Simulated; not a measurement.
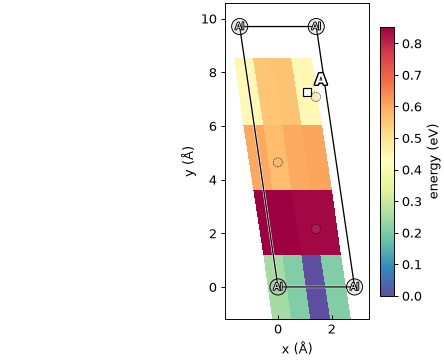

Cl on an Al(101) slab cut from the P6_3/mmc phase, its upper half relaxed before the scan (9 atoms of substrate and one adsorbate in a 1 × 1 cell). 
- Cl is moved over the surface cell; relaxed at each place: the height of the adsorbate's atoms; substrate rigid; the origin of the map has the adsorbate above Al9.
- Places are given modulo a cell vector. The map is drawn in real space over the plane of the surface.
- The grid has 4 × 4 points.
- All energies are given in eV relative to the lowest grid point.
- The relaxed height changes by up to 1.2 Å between neighbouring points. With one adsorbate in each 1 × 1 cell, its nearest image is 2.9 Å away, so neighbouring adsorbates interact.
- These are results of DFT PBE, scalar-relativistic, plane waves, PAW, not measurements. Settings: cutoff 420 eV, k-mesh 9×3×1, gaussian smearing 0.1 eV, no spin polarisation.

Drawn: one coloured cell a grid point, labelled circles for the atoms of the top layer and small ones for the second layer, the outline of one cell of the plane, the point A.

Which way does the force act at A, and how strong is it?

A, at (3/4, 3/4) of the cell vectors, is not a stationary point. The computed force is 0.36 eV/Å in the plane, pointing up and right in the picture (components 0.14 and 0.33 eV/Å).

PAW datasets: the set soft_1.

Cost: the run behind this (10 atoms in its input) took 40 min (wall time) on one thread of Arm Neoverse N1. Command: `dft run input.yaml --threads 1 --pin off --max-ram 3072MiB --backend cpu --events-out ev --progress --plain --runs-dir out`. The host was shared with other jobs. The program was a development build.
